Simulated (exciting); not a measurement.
**Energy of BaHg along an even scaling of the cell**

System: BaHg (Pm-3m, 2 atoms in the cell).
Method: Kohn-Sham DFT of a periodic cell, PBEsol, all-electron LAPW+lo, shipped species files, no spin polarisation (exciting sodium).

The 6 runs differ only in the geometry, by an even scaling of the cell at fixed fractional positions. The structure derives from a Materials Project entry.

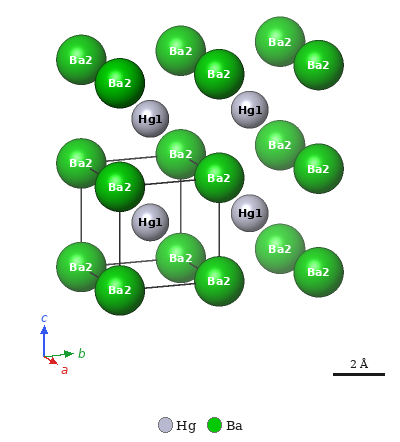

Figure 1. The structure of run 4 (spheres-only view of the cell of the calculation, repeated 1 × 2 × 2, seen slightly off an axis; atoms are numbered from 1 in the order of the input). An atom can appear more than once, as a periodic image.

### Input of run 4
```
<input>
  <title>BaHg</title>
  <structure speciespath="./" tshift="false">
    <crystal scale="1">
      <basevect>7.949009646357 0.000000000000 0.000000000000</basevect>
      <basevect>0.000000000000 7.949009646357 0.000000000000</basevect>
      <basevect>0.000000000000 0.000000000000 7.949009646357</basevect>
    </crystal>
    <species speciesfile="Hg.xml" rmt="2.3">
      <atom coord="0.500000000000 0.500000000000 0.500000000000"/>
    </species>
    <species speciesfile="Ba.xml" rmt="2.3">
      <atom coord="0.000000000000 0.000000000000 0.000000000000"/>
    </species>
  </structure>
  <groundstate do="fromscratch" ngridk="7 7 7" rgkmax="9" gmaxvr="14" lmaxapw="10" lmaxmat="10" lmaxvr="8" xctype="GGA_PBE_SOL" stype="Fermi Dirac" swidth="0.00183747" nempty="10" ValenceRelativity="iora*" epsengy="1e-05" epspot="1e-05" maxscl="60" outputlevel="normal"/>
</input>
```

Command:
```bash
OMP_NUM_THREADS=1 exciting_smp
```

Run 3 has the same physical settings and fractional positions; its lattice vectors (Å) are:
```
   4.178760    0.000000    0.000000
   0.000000    4.178760    0.000000
   0.000000    0.000000    4.178760
```

### Results, with one run withheld

```csv
run,volume per atom (Å³),"free energy per atom, from the lowest run given (meV)"
1,34.296,0.00
2,35.025,1.68
3,36.485,?
4,37.215,19.60
5,37.944,29.18
6,38.674,40.28
```

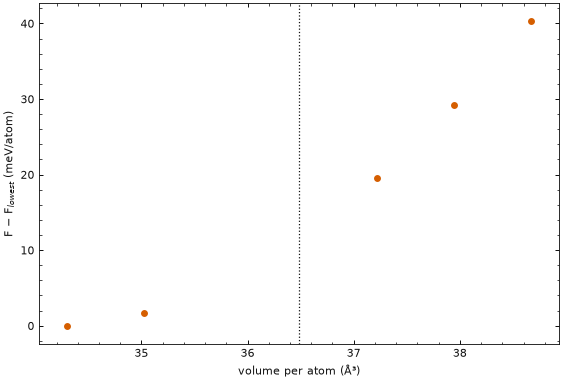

Figure 2. Free energy per atom of the runs given; the dotted line marks run 3.

Fit the runs given and predict run 3.

A cubic polynomial in V^(−2/3) (the Birch–Murnaghan form), fitted to the 5 runs given, misses them by under 0.01 meV per atom. With x = V^(−2/3) − 0.09077 Å⁻², it reads F = 12.491 − 5971.8 x + 7.1331e+05 x² − 4.4053e+05 x³ (meV per atom). At run 3 it gives 11.69 meV per atom, and the run itself gives 11.47. The fit has no minimum inside this range.

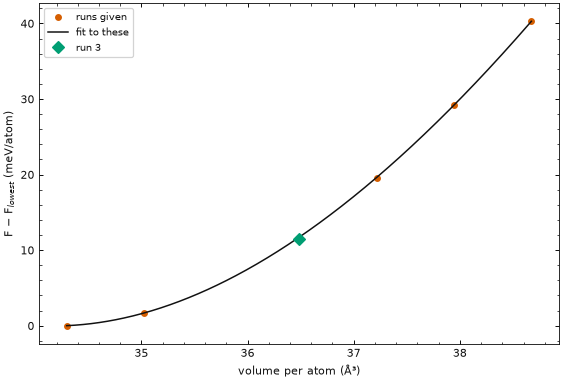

Figure 3. The fit and the withheld run.

### Some lines of the output (run 3)
```
[...]
 DOS at Fermi energy (states/Ha/cell)       :        45.82106038
 Absolute change in total energy   (target) :  0.165754E-05  ( 0.100000E-04)
 Total energy                               :    -27792.66956907
 Fermi energy                               :         0.25394730
 DOS at Fermi energy (states/Ha/cell)       :        45.82102167
 Absolute change in total energy   (target) :  0.313554E-04  ( 0.100000E-04)
 Total energy                               :    -27792.66956333
 DOS at Fermi energy (states/Ha/cell)       :        45.82101608
 Absolute change in total energy   (target) :  0.574559E-05  ( 0.100000E-04)
 Total energy                               :    -27792.66956422
 DOS at Fermi energy (states/Ha/cell)       :        45.82104515
 Absolute change in total energy   (target) :  0.891185E-06  ( 0.100000E-04)
 Total energy                               :    -27792.66956380
 DOS at Fermi energy (states/Ha/cell)       :        45.82103245
```

Notes: Spin–orbit coupling is left out, which matters for Hg.

Wall time of the runs with 2 atoms in the input: PBEsol equation of state (5 runs), 1.8 to 2.2 min each; PBEsol single point, 3 min. They ran on one thread of Arm Neoverse V2. Each time covers all that its run computed. The hosts were shared with other jobs, which can slow a run.
